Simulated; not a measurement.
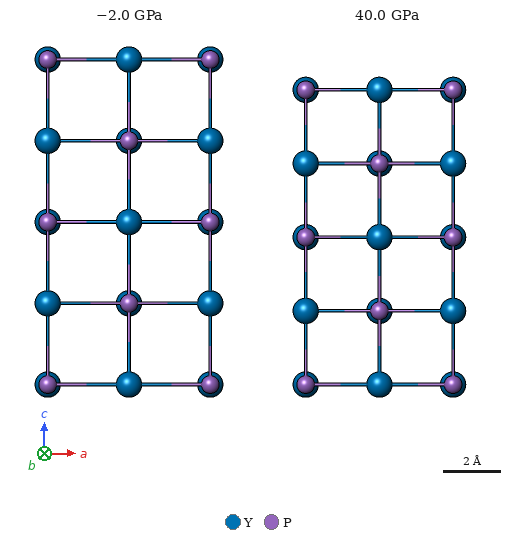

Solid YP (set up in Fm-3m), relaxed (cell and atoms) at several target pressures. The picture shows the first and the last member. Style: ball-and-stick. Shown: the conventional cell (4 times the calculation's cell), repeated 1 × 1 × 2 with one cell outlined, along the b axis. Lengths and directions refer to the drawn axes.

Computed with an electronic-structure code: DFT r2SCAN, scalar-relativistic, plane waves, PAW. Settings: plane-wave cutoff 500 eV; k-point mesh 14 × 14 × 14; occupations gaussian; smearing width 0.1 eV; no spin polarisation; cell and atoms relaxed; force threshold 0.008 eV/Å.

```tsv
pressure (GPa)	volume (Å³/atom)	a (Å)
−2.0	23.487	5.728
0.0	22.950	5.684
2.0	?	?
5.0	21.809	5.588
10.0	20.894	5.509
20.0	19.471	5.381
40.0	17.507	5.193
```

### Estimate the missing row from the others, and compare with the calculation.

Murnaghan's form V = V₀(1 + B′P/B₀)^(−1/B′), with V₀ = 22.950 Å³ from the row at zero pressure, fits the other rows with B₀ = 90.7 GPa and B′ = 3.36 (largest miss 0.012 Å³). At 2.0 GPa it gives 22.950 × (1 + 3.36 × 2.0/90.7)^(−1/3.36) = 22.467 Å³ per atom. The calculation gives 22.458 Å³/atom (a = 5.643 Å). The estimate is 0.009 Å³/atom too high. From the first member to the last: P–Y 2.864 → 2.597 Å.

The whole series:

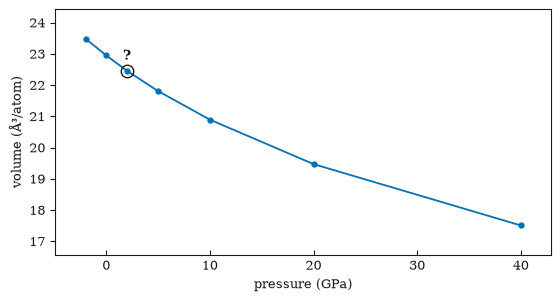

Run times: 7 of the runs behind this (inputs of 2 atoms) took 30 to 40 s of wall time each (median 32 s), on one thread (processor not recorded). Of these: r2SCAN cell relaxation, 34 s. Launch command: `dft run input.yaml --threads 1 --pin off --max-ram 1331MiB --backend cpu --events-out ev --progress --plain --runs-dir out`. The program was a development build.
